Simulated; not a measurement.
Single-point calculation of Si (part 2 of 2)

The same run, continued: Si (54 atoms in the cell); DFT PBE, scalar-relativistic, plane waves, PAW, no spin polarisation; cutoff 420 eV, 2×2×2 k-mesh, Gaussian smearing of 0.01 eV. The structure derives from an entry of the Crystallography Open Database.

### Output, continued
```
  k-point 0: bands = ["-5.8026", "-4.4529", "-4.4529", "-4.4529", "-4.4529", "-4.4529", "-4.4529", "-4.4529", "-4.4529", "-3.9332", "-3.9332", "-3.9332", "-3.9332", "-3.9332", "-3.9332", "-2.6070", "-2.6070", "-2.6070", "-2.6070", "-2.6070", "-2.6070", "-2.6070", "-2.6070", "-2.6070", "-2.6070", "-2.6070", "-2.6070", "-0.7024", "-0.7024", "-0.7024", "-0.7024", "-0.7024", "-0.7024", "-0.7024", "-0.7024", "-0.7024", "-0.7024", "-0.7024", "-0.7024", "0.7420", "0.7420", "0.7420", "0.7420", "0.7420", "0.7420", "0.7420", "0.7420", "1.0205", "1.0205", "1.0205", "1.0205", "1.0205", "1.0205", "1.7016", "1.7016", "1.7016", "1.7016", "1.7016", "1.7016", "1.7016", "1.7016", "1.7016", "1.7016", "1.7016", "1.7016", "3.6447", "3.6447", "3.6447", "3.6447", "3.6447", "3.6447", "3.6447", "3.6447", "3.6447", "3.6447", "3.6447", "3.6447", "3.9428", "3.9428", "3.9428", "3.9428", "3.9428", "3.9428", "3.9428", "3.9428", "3.9428", "3.9428", "3.9428", "3.9428", "5.0298", "5.0298", "5.0298", "5.0298", "5.0298", "5.0298", "5.0298", "5.0298", "5.0298", "5.0298", "5.0298", "5.0298", "5.0298", "5.0298", "5.0298", "5.0298", "6.0140", "6.0140", "6.0140", "6.7674", "6.7674", "6.7674", "6.7674", "6.7674", "6.7674", "7.5967", "7.5967", "7.5967", "7.5967", "7.5967", "7.5967", "7.5967", "7.5967", "7.5967", "7.5967", "7.5967", "7.5967", "7.6985", "7.6985", "7.6985", "7.6985", "7.6985", "7.6985", "7.6985", "7.6985", "8.0310", "8.0310", "8.0310", "8.0310", "8.0310", "8.0310", "8.5627", "8.5627", "8.5627", "9.1335", "9.5107", "9.5107", "9.5107", "9.5107", "9.5107", "9.5107", "9.5107", "9.5107", "9.5107", "9.5107", "9.5107", "9.5107", "9.5107", "9.5107", "9.5107", "9.5107", "11.7880", "11.7880"]
  k-point 1: bands = ["-5.4480", "-5.4480", "-4.5275", "-4.5275", "-4.5275", "-4.5275", "-4.5275", "-4.5275", "-3.7396", "-3.7396", "-3.7396", "-3.7396", "-3.7396", "-3.7396", "-3.5248", "-2.7935", "-2.7935", "-2.7935", "-2.7935", "-2.7935", "-2.7935", "-2.5978", "-2.5978", "-2.5978", "-2.5978", "-2.5978", "-2.5978", "-0.8566", "-0.7685", "-0.7685", "-0.7685", "-0.7685", "-0.7685", "-0.7685", "-0.5065", "-0.5065", "-0.5065", "-0.5065", "-0.5065", "-0.5065", "0.0722", "0.0722", "0.0722", "0.0722", "0.0722", "0.0722", "1.6082", "1.6082", "1.6082", "1.6082", "1.6082", "1.6082", "2.0873", "2.0873", "2.0873", "2.0873", "2.0873", "2.0873", "2.4625", "2.4625", "2.4625", "2.4625", "2.4625", "2.4625", "3.0199", "3.0199", "3.0199", "3.0199", "3.0199", "3.0199", "3.3148", "3.3148", "3.3148", "3.3148", "3.3148", "3.3148", "3.5098", "3.5098", "3.5098", "3.5098", "3.5098", "3.5098", "3.6482", "3.6482", "4.0512", "4.0512", "4.0512", "4.0512", "4.0512", "4.0512", "4.3032", "4.3032", "4.3032", "4.3032", "4.3032", "4.3032", "4.7391", "4.7391", "4.7391", "4.7391", "4.7391", "4.7391", "4.8336", "4.8336", "5.5722", "5.5722", "5.5722", "5.5722", "7.1056", "7.1056", "7.1056", "7.1056", "7.1056", "7.1056", "7.4729", "7.9771", "7.9771", "7.9771", "7.9771", "7.9771", "7.9771", "8.2910", "8.2910", "8.4330", "8.4330", "8.4330", "8.4330", "8.4330", "8.4330", "8.7317", "8.7317", "8.7317", "8.7317", "8.7317", "8.7317", "9.1986", "9.1986", "9.1986", "9.1986", "9.3574", "9.3574", "9.3752", "9.3752", "9.3752", "9.3752", "9.3752", "9.3752", "9.5252", "9.5252", "9.5252", "9.5252", "9.5252", "9.5252", "10.0121", "10.0121", "10.0121", "10.0121", "10.0121", "10.0121", "10.0913", "10.0913", "10.0913"]
  k-point 2: bands = ["-5.3272", "-5.3272", "-4.8709", "-4.8709", "-4.8709", "-4.8709", "-3.5575", "-3.5575", "-3.5575", "-3.5575", "-3.5575", "-3.5575", "-3.5575", "-3.5575", "-3.3651", "-3.3651", "-3.3651", "-3.3651", "-3.3651", "-3.3651", "-3.3651", "-3.3651", "-1.7352", "-1.7352", "-1.6221", "-1.6221", "-1.6221", "-1.6221", "-1.6221", "-1.6221", "-1.6221", "-1.6221", "-0.5122", "-0.5122", "-0.5122", "-0.5122", "-0.5122", "-0.5122", "-0.5122", "-0.5122", "0.4031", "0.4031", "0.4031", "0.4031", "0.4031", "0.4031", "0.4031", "0.4031", "2.3141", "2.3141", "2.3141", "2.3141", "2.4519", "2.4519", "2.4519", "2.4519", "2.4519", "2.4519", "2.4519", "2.4519", "2.5216", "2.5216", "2.5216", "2.5216", "2.5216", "2.5216", "2.5216", "2.5216", "3.2173", "3.2173", "3.2800", "3.2800", "3.2800", "3.2800", "3.2800", "3.2800", "3.2800", "3.2800", "3.6545", "3.6545", "3.6545", "3.6545", "3.7685", "3.7685", "3.7685", "3.7685", "3.7685", "3.7685", "3.7685", "3.7685", "3.9570", "3.9570", "4.2712", "4.2712", "4.2712", "4.2712", "4.2712", "4.2712", "4.2712", "4.2712", "4.8474", "4.8474", "4.8474", "4.8474", "5.4561", "5.4561", "5.4561", "5.4561", "6.7615", "6.7615", "7.7218", "7.7218", "8.0479", "8.0479", "8.0479", "8.0479", "8.0479", "8.0479", "8.0479", "8.0479", "8.7609", "8.7609", "8.7609", "8.7609", "8.7609", "8.7609", "8.7609", "8.7609", "8.8537", "8.8537", "8.8537", "8.8537", "8.8537", "8.8537", "8.8537", "8.8537", "8.9835", "8.9835", "8.9835", "8.9835", "9.5425", "9.5425", "9.5425", "9.5425", "9.7291", "9.7291", "9.7291", "9.7291", "9.7291", "9.7291", "9.7291", "9.7291", "9.8213", "9.8213", "9.8213", "9.8213", "10.0692", "10.0692", "10.0692", "10.0692", "10.0692", "10.0692"]
```

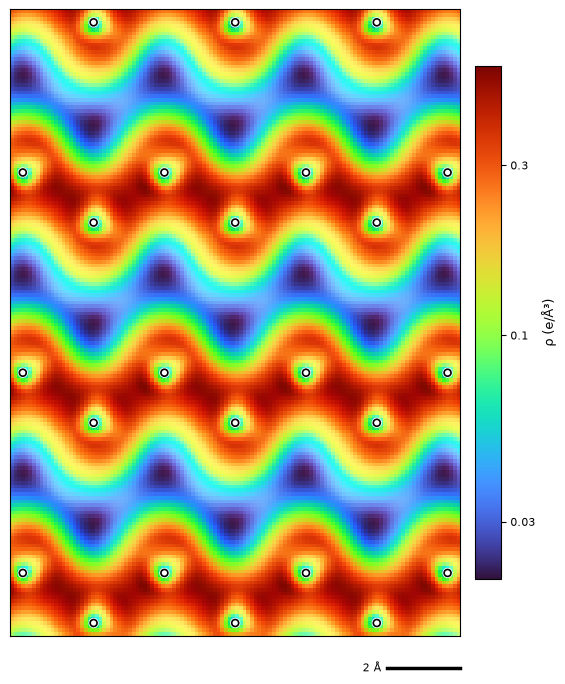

Fig. 1: Valence electron density on the (101̄) plane of the calculation cell. Circles mark the nuclei in the plane (Si). Atoms in the plane: Si. Si–Si (2.37 Å): ρ is about 0.56 e/Å³ halfway, a local maximum along the line. Away from the nuclei the density in this plane falls to 0.02 e/Å³ at its lowest. The plotted fields are those of the smooth pseudo-waves, so they aren't physical inside the PAW spheres.

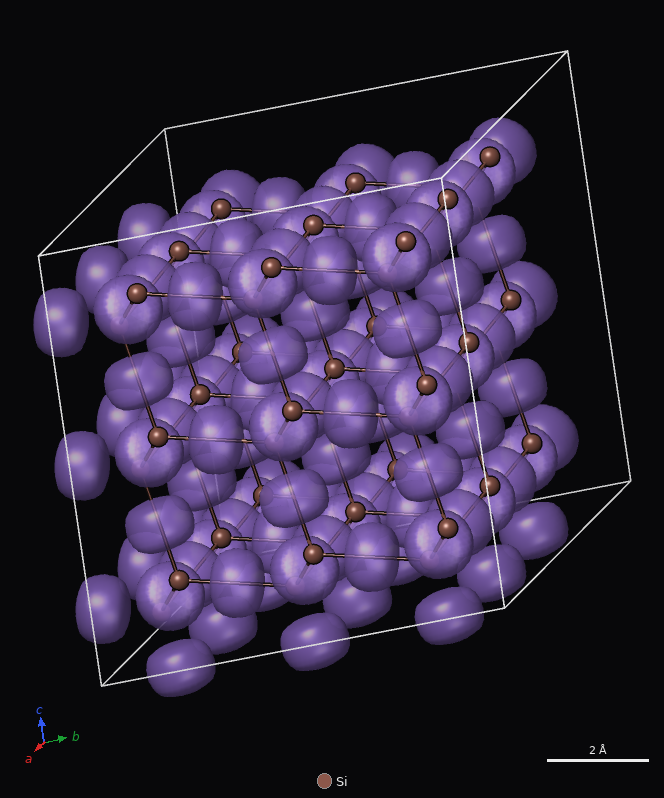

Fig. 2: Isosurface of the ELF at 0.8 (purple), seen slightly off an axis. Core shells and regions of very low density are left out. Sticks mark near contacts. The outline is the calculation cell. Values along some short contacts: Si–Si (2.37 Å): the ELF peaks at about 0.95 between the atoms, which marks a covalent bond.

Run time: a run of the PBE single point behind this (54 atoms in its input) took 21 s on 8 threads of Intel Xeon at 2.5 GHz (Skylake/Cascade Lake), with a peak memory of 3.2 GiB. Launch command: `dft run input.yaml --threads 8 --pin off --max-ram 22528MiB --backend cpu --events-out ev --progress --plain --runs-dir out`. The host was shared, so the time is rough. The program was a development build.
